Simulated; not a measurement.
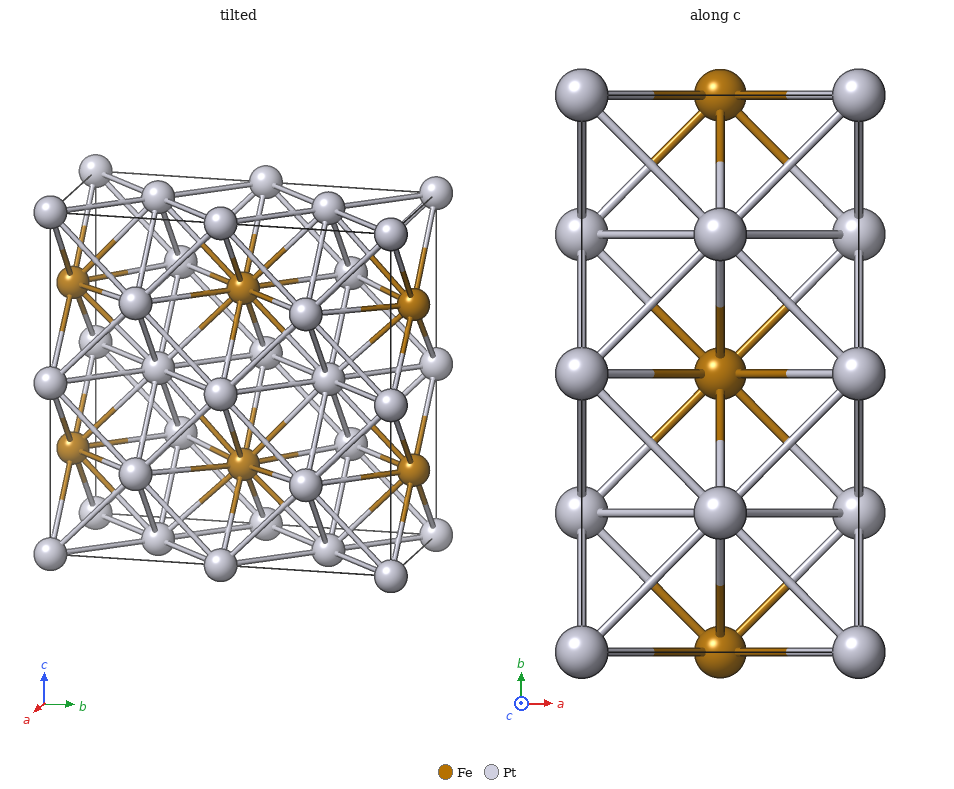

The structure above is drawn in ball-and-stick style and viewed slightly off an axis and along the c axis. Lines trace the edges of the conventional unit cell. Cell: a = 3.89 Å, b = 7.82 Å, c = 7.82 Å, α = 90.00°, β = 90.00°, γ = 90.00°.

It derives from a structure as deposited in the Crystallography Open Database. The cell was then strained or its atoms displaced on purpose. An electronic-structure calculation with the program was run on it.

In words:

Answer. The solid is FePt₃. Its lattice is base-centred orthorhombic, its space group Amm2 (No. 38). Cell content 4 Fe, 12 Pt; Z = 4. The Fe atoms are each bonded to twelve Pt in a distorted cuboctahedral arrangement at about 2.7 to 2.9 Å. Pt bonds to eight Pt and four Fe in a distorted cuboctahedral arrangement (about 2.8 Å to Pt, 2.7 to 2.9 Å to Fe). The bonds build a three-dimensional framework.

Method used: unnamed code, DFT PBE, scalar-relativistic, plane waves, PAW. It ran with a plane-wave cutoff of 420 eV, k-points about 0.23 Å⁻¹ apart, Gaussian smearing of 0.05 eV, collinear spins.

Which atoms carry magnetic moments in this run, and how do they order?

Answer. The state reached is antiferromagnetic. Sizes: Fe 3.3 μB; net moment 0.0 μB in the run's cell of 8 atoms.

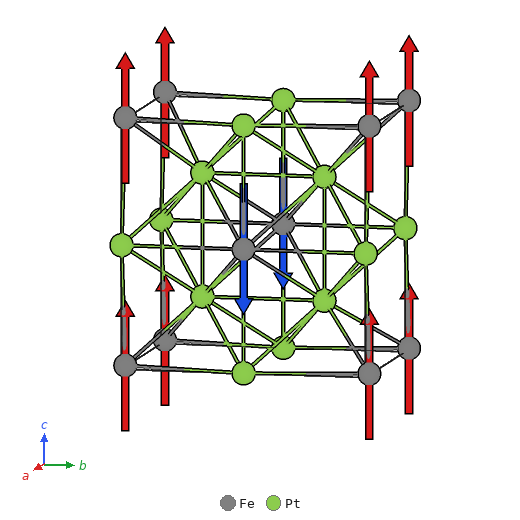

Site moments above 0.25 μB as arrows, small induced ones on non-metal atoms left out (red along the largest or up, blue against, purple across). The run's cell of 8 atoms is drawn in a reduced setting, so axes and origin can differ from the first picture.

How large a gap does the method give, if there is one?

Answer. No gap: in this calculation bands cross the Fermi level.

Are forces and stress small enough to call this relaxed?

Answer. No. The largest force is 0.69 eV/Å, on Fe. The pressure is 0.3 GPa, so the cell would expand.

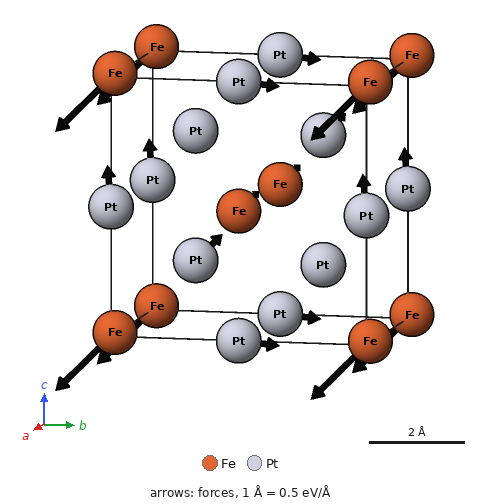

The forces as arrows. The run's cell of 8 atoms is drawn in a reduced setting, so axes and origin can differ from the first picture.

Cost: the PBE single point behind this (8 atoms in its input) took 1.7 min of wall time on 4 threads of Arm Neoverse V2, with a peak memory of 1.7 GiB. Command: `dft run input.yaml --threads 4 --pin off --max-ram 7168MiB --backend cpu --events-out ev --progress --plain --runs-dir out`. The host was shared, and the program was a development build.
